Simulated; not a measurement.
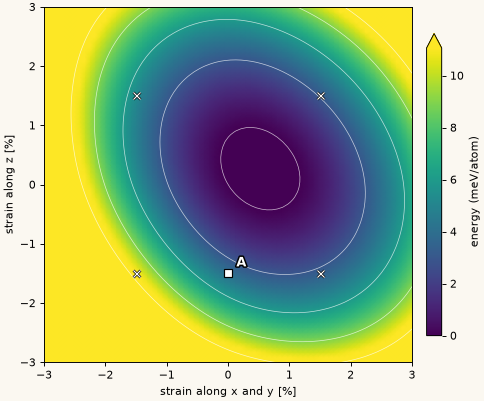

CdH₂O₂ (P-3m1, No. 164; 5 atoms in the cell). The cell is strained homogeneously, by one strain along x and y and another along z, with fractional coordinates fixed (x along [1 0 0], z along [0 0 1] of the conventional cell). Coordinates scanned: (1) strain along x and y; (2) strain along z. Grid: 5 × 5 points. At 4 points there is no value. Energies are in meV/atom, from the lowest grid point. The reference cell is the one listed in the database, not relaxed at this level. Theory: DFT PBE+D3(BJ), scalar-relativistic, plane waves, PAW. Settings: cutoff 420 eV, k-mesh 9×9×6 in the order of the run's cell vectors, gaussian smearing 0.05 eV, no spin polarisation.

In the figure: a smooth colour map with a few white contour lines, crosses at grid points without a value, one colour for all values above the top of the scale, the point A. Between grid points the surface is interpolated.

Is A at rest? If not, where is it pushed?

A, at strain along x and y = 0.0 %, strain along z = −1.5 %, is not a stationary point. The computed force is 2.6 meV/atom for each 1 % towards larger values of strain along x and y and 4.6 meV/atom for each 1 % towards larger values of strain along z.
